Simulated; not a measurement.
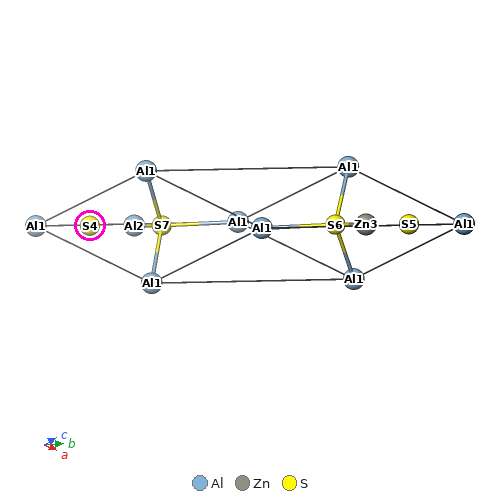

The system is Al₂ZnS₄ (R3m, No. 160; 7 atoms in the cell); the picture shows the reference structure. The energy is mapped over a free internal coordinate and the cell. The first coordinate is: shift of S4 along [0 0 1] of the conventional cell, Cartesian (0 0 −1), its symmetry partners moved as symmetry demands (measured in the relaxed cell); the second: c/a of the conventional cell at fixed volume. Nothing is relaxed (all other coordinates fixed). The grid has 9 × 9 points. Points are written as (first, second). Energies: meV/atom, counted from the lowest grid point. The band gap closes in part of the range. These are results of an electronic-structure code, DFT PBE+D3(BJ), scalar-relativistic, plane waves, PAW, not measurements. Settings: cutoff 520 eV, k-mesh 12×12×12, gaussian smearing 0.03 eV, no spin polarisation.

Its coordinates:

```xyz
7
Lattice="1.8222 1.0520 11.6368 -1.8222 1.0520 11.6368 0.0000 -2.1041 11.6368" Properties=species:S:1:pos:R:3 pbc="T T T"
Al    0.0000    0.0000    0.0232
Al    0.0000    0.0000    8.0375
Zn    0.0000    0.0000   26.9368
S     0.0000    0.0000    4.4290
S     0.0000    0.0000   30.4402
S     0.0000    0.0000   24.4419
S     0.0000    0.0000   10.2831
```

The input of one point:

```yaml
crystal:
  lattice:
    - [1.8221651106, 1.0520275171, 11.6368273697]
    - [-1.8221651106, 1.0520275171, 11.6368273697]
    - [0.0, -2.1040550343, 11.6368273697]
  atoms:
    - { symbol: Al, position: [0.0006658976, 0.0006658976, 0.0006658976] }
    - { symbol: Al, position: [0.2302331321, 0.2302331321, 0.2302331321] }
    - { symbol: Zn, position: [0.7715950993, 0.7715950993, 0.7715950993] }
    - { symbol: S, position: [0.1268681021, 0.1268681021, 0.1268681021] }
    - { symbol: S, position: [0.8719505341, 0.8719505341, 0.8719505341] }
    - { symbol: S, position: [0.7001316514, 0.7001316514, 0.7001316514] }
    - { symbol: S, position: [0.2945565834, 0.2945565834, 0.2945565834] }
basis:
  ecutwfc: 520.0
kpoints:
  mp_grid: { grid: [12, 12, 12] }
hamiltonian:
  xc: pbe
  dispersion: d3bj
scf:
  occupations: { method: gaussian, width: 0.03 }
output:
  forces: true
  stress: true
  eigenvalues: true
```

Range: shift of S4 along [0 0 1] of the conventional cell, Cartesian (0 0 −1), its symmetry partners moved as symmetry demands (measured in the relaxed cell) from −0.250 to 0.250 Å; c/a of the conventional cell at fixed volume from 8.813 to 10.346.

**What landscape does the calculation give?**

The lowest grid point is at (0.000 Å, 9.579). No other kind of well shows on this grid. The highest grid point, (−0.250 Å, 8.813), lies 62.3 meV/atom above the lowest. Round the minimum the two coordinates are weakly coupled (coupling 0.09 in units of the two stiffnesses).

| second ↓, first → | −0.250 | −0.188 | −0.125 | −0.062 | 0.000 | 0.062 | 0.125 | 0.188 | 0.250 |
| --- | --- | --- | --- | --- | --- | --- | --- | --- | --- |
| 10.346 | 52.4 | 41.7 | 34.7 | 31.3 | 31.3 | 34.5 | 40.5 | 49.1 | 59.8 |
| 10.154 | 40.1 | 29.4 | 22.2 | 18.5 | 18.1 | 20.7 | 26.1 | 34.0 | 43.9 |
| 9.963 | 31.1 | 20.3 | 13.0 | 9.0 | 8.2 | 10.4 | 15.2 | 22.5 | 31.7 |
| 9.771 | 25.6 | 14.9 | 7.4 | 3.2 | 2.1 | 3.8 | 8.2 | 14.8 | 23.4 |
| 9.579 | 24.0 | 13.3 | 5.8 | 1.4 | 0.0 | 1.3 | 5.2 | 11.3 | 19.3 |
| 9.388 | 26.5 | 15.9 | 8.4 | 3.9 | 2.2 | 3.2 | 6.7 | 12.3 | 19.8 |
| 9.196 | 33.5 | 23.0 | 15.5 | 10.9 | 9.0 | 9.8 | 12.9 | 18.1 | 25.2 |
| 9.005 | 45.3 | 35.0 | 27.5 | 22.9 | 20.9 | 21.4 | 24.3 | 29.1 | 35.8 |
| 8.813 | 62.3 | 52.2 | 44.9 | 40.3 | 38.2 | 38.6 | 41.1 | 45.7 | 52.0 |

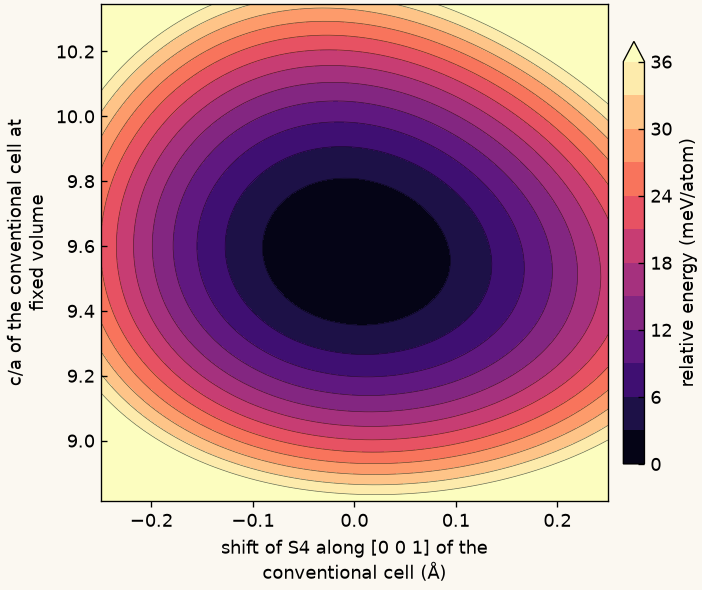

The picture shows filled contours, one colour for all values above the top of the scale. Between grid points the surface is interpolated.

Each point was launched as `dft run input.yaml --threads 4 --pin off --max-ram 8192MiB --backend cpu --events-out ev --progress --plain --runs-dir out`. The whole map (81 points run) took 18 min on 4 threads of Intel(R) Xeon(R) Platinum 8488C (Sapphire Rapids), on a shared host.
